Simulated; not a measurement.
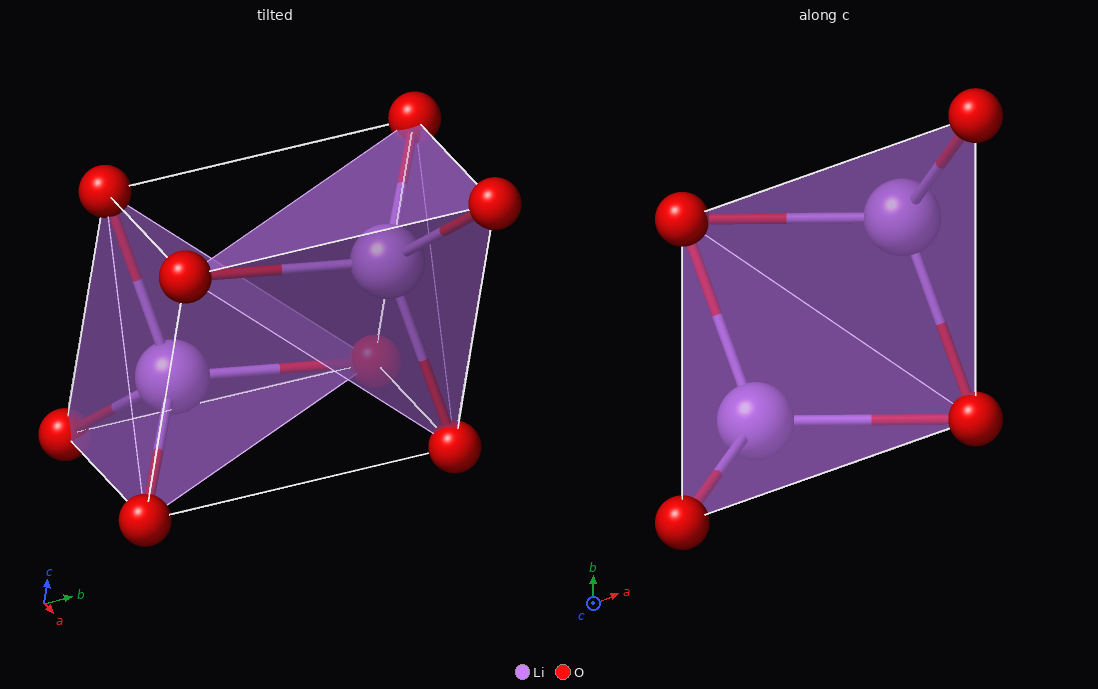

Polyhedral drawing of the structure, looking slightly off an axis and along the c axis. The frame is the simulation cell; atoms at its boundary are shown with their periodic copies.

Input for the calculation:
```yaml
crystal:
  lattice:
    - [0.0, 2.352803125, 2.352803125]
    - [2.3095, 0.043303125, 2.3095]
    - [2.3095, 2.3095, 0.043303125]
  atoms:
    - { symbol: Li, position: [0.25, 0.25, 0.25] }
    - { symbol: Li, position: [0.75, 0.75, 0.75] }
    - { symbol: O, position: [0.0, 0.0, 0.0] }
basis:
  ecutwfc: 500
kpoints:
  mp_grid: { grid: [8, 8, 8] }
hamiltonian:
  xc: r2scan
scf:
  occupations: { method: gaussian, width: 0.05 }
output:
  forces: true
  stress: true
  eigenvalues: true
  write_density: true
  write_potential: true
  elf: true
  volumetric_format: npy
```
Run as:
```sh
dft run input.yaml --threads 1 --pin off --max-ram 1228MiB --backend cpu --events-out ev --progress --plain --runs-dir out
```

Run with DFT r2SCAN, scalar-relativistic, plane waves, PAW and these settings: wavefunction cutoff 500 eV, an 8×8×8 grid in reciprocal space, Gaussian smearing of 0.05 eV, no spin polarisation.

What does the calculation say: metal or gapped?

Answer. An insulator at this level, with a gap of 5.65 eV on the k-mesh (the true edges may lie between mesh points, so the gap can be somewhat smaller).

What is the computed pressure?

Answer. The computed pressure is -2.3 GPa (stretched: it would shrink).

The model was built from a structure as deposited in the Crystallography Open Database. The cell was then strained or its atoms displaced on purpose. A calculation with the program used it as input.

The r2SCAN single point behind this (3 atoms in its input) took 6.8 s of wall time on one thread (processor not recorded). The program was a development build.
